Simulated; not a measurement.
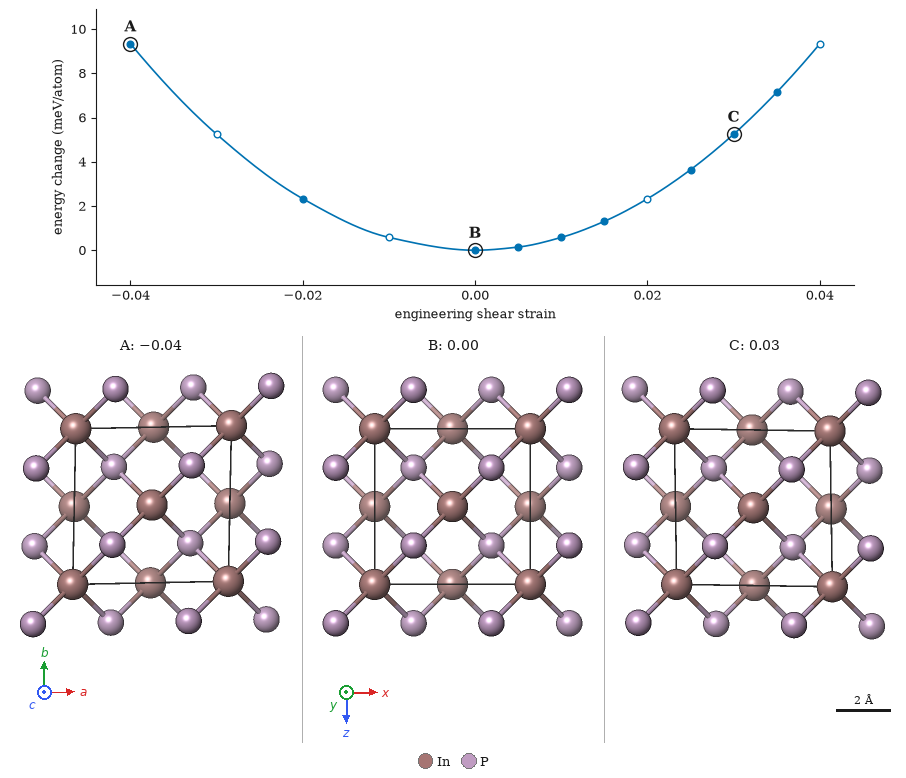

Energy scan for a crystal of InP (F-43m), in which the cell is strained in shear in the xz plane, with the atoms kept at their fractional coordinates. x, y and z are the Cartesian axes of the input. The lettered frames are marked on the plot. Hollow markers are points alike by symmetry, not computed again. The picture is a ball-and-stick view of the conventional cell (4 times the calculation's cell), seen along the c axis. Lengths and directions refer to the drawn axes.

The calculation used an electronic-structure code, DFT PBE, scalar-relativistic, plane waves, PAW. (plane-wave cutoff 420 eV; k-point mesh 8 × 8 × 8; occupations gaussian; smearing width 0.05 eV; no spin polarisation). Energies (free energies at the smearing named) are counted from the cell as listed in its source, which wasn't relaxed.

> Describe the profile.

The lowest computed point lies at the strain 0.00 (0.0 meV/atom). The end points stand at 9.3 meV/atom (−0.04) and 9.3 meV/atom (0.04). The unrelaxed reference is under a pressure of 3.3 GPa. The distortion takes the space group from F-43m to Imm2. At the strain −0.04 the cell of the drawing goes a 5.861 → 5.862 Å, b 5.861 → 5.862 Å, γ 90.0° → 87.7°.

Timing: 8 of the runs behind this (PBE single point; inputs of 2 atoms) needed 1.8 to 7 s of wall time each (median 5.2 s), on one thread of Arm Neoverse V2. Launch command: `dft run input.yaml --threads 1 --pin off --max-ram 2560MiB --backend cpu --events-out ev --progress --plain --runs-dir out`. The hosts were shared, so the times are rough. The program was a development build.
